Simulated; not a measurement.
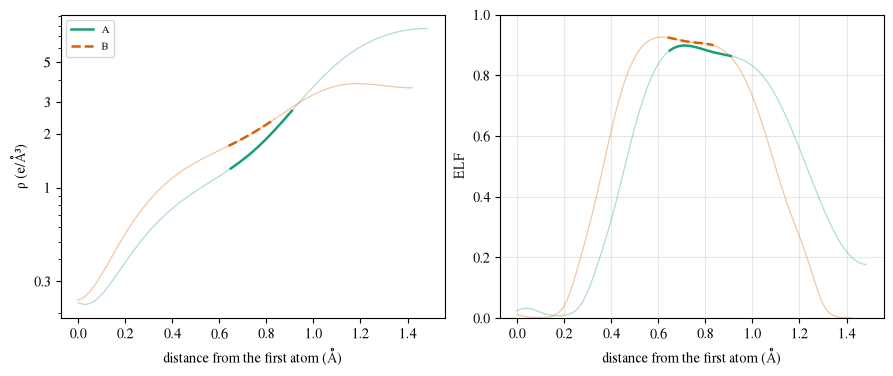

Figure. B24N23O (cell with a defect). Valence charge density (pseudo) and ELF along straight lines between neighbouring atoms. Thin, pale parts lie inside the atomic spheres.

The program warned that a starting moment wasn't kept; spin-polarised.

These are results of an electronic-structure code, DFT PBE+D3(BJ), scalar-relativistic, plane waves, PAW, not measurements.

In a PAW calculation such maps are meaningful between the atoms, not at the nuclei.

```cif
data_structure
_symmetry_space_group_name_H-M 'P 1'
_symmetry_Int_Tables_number 1
_cell_length_a 7.9495
_cell_length_b 8.3352
_cell_length_c 8.3352
_cell_angle_alpha 73.931
_cell_angle_beta 62.091
_cell_angle_gamma 62.091
_cell_volume 430.11
loop_
_atom_site_label
_atom_site_type_symbol
_atom_site_fract_x
_atom_site_fract_y
_atom_site_fract_z
_atom_site_occupancy
B1 B 0.00013 0.99961 0.99961 1
B2 B 0.83280 0.79205 0.04183 1
B3 B 0.83280 0.04183 0.79205 1
B4 B 0.66671 0.58345 0.08346 1
B5 B 0.16714 0.20752 0.95833 1
B6 B 0.66504 0.83456 0.83456 1
B7 B 0.16459 0.45772 0.71528 1
B8 B 0.66671 0.08346 0.58345 1
B9 B 0.16459 0.71528 0.45772 1
B10 B 0.16714 0.95833 0.20752 1
B11 B 0.50128 0.37416 0.12381 1
B12 B 0.49789 0.62667 0.87655 1
B13 B 0.99896 0.24941 0.75118 1
B14 B 0.49789 0.87655 0.62667 1
B15 B 0.99518 0.49954 0.49954 1
B16 B 0.50128 0.12381 0.37416 1
B17 B 0.99896 0.75118 0.24941 1
B18 B 0.33259 0.41704 0.91741 1
B19 B 0.32974 0.66994 0.66994 1
B20 B 0.83289 0.29171 0.54164 1
B21 B 0.33259 0.91741 0.41704 1
B22 B 0.83289 0.54164 0.29171 1
B23 B 0.66840 0.33219 0.33219 1
B24 B 0.33504 0.16540 0.16540 1
O1 O 0.10921 0.55640 0.55640 1
N1 N 0.94439 0.34824 0.59791 1
N2 N 0.94439 0.59791 0.34824 1
N3 N 0.77770 0.13927 0.63906 1
N4 N 0.27412 0.76503 0.51648 1
N5 N 0.77897 0.38829 0.38829 1
N6 N 0.27885 0.01286 0.26313 1
N7 N 0.77770 0.63906 0.13927 1
N8 N 0.27885 0.26313 0.01286 1
N9 N 0.27412 0.51648 0.76503 1
N10 N 0.61062 0.93120 0.68111 1
N11 N 0.61183 0.18005 0.42999 1
N12 N 0.10973 0.80544 0.30669 1
N13 N 0.61183 0.42999 0.18005 1
N14 N 0.11162 0.05505 0.05505 1
N15 N 0.61062 0.68111 0.93120 1
N16 N 0.10973 0.30669 0.80544 1
N17 N 0.44388 0.97221 0.47253 1
N18 N 0.44546 0.22136 0.22136 1
N19 N 0.94422 0.84739 0.09728 1
N20 N 0.44388 0.47253 0.97221 1
N21 N 0.94422 0.09728 0.84739 1
N22 N 0.77738 0.88929 0.88929 1
N23 N 0.44127 0.72462 0.72462 1
```

> Which curve belongs to which contact (B–N and B–O)? The first atom named is at distance zero.

Curve A: B–O (1.48 Å): ρ is about 1.6 e/Å³ halfway; the ELF peaks at about 0.90 between the atoms. Curve B: B–N (1.42 Å): ρ is about 1.9 e/Å³ halfway; the ELF peaks at about 0.95 between the atoms.

Timing: a run of the PBE+D3(BJ) relaxation behind this (48 atoms in its input) took 2.8 min of wall time on 4 threads of Arm Neoverse V1, with a peak memory of 1.6 GiB. The command was `dft run input.yaml --threads 4 --pin off --max-ram 6144MiB --backend cpu --events-out ev --progress --plain --runs-dir out`. The host was shared, so the time is rough. The program was a development build.
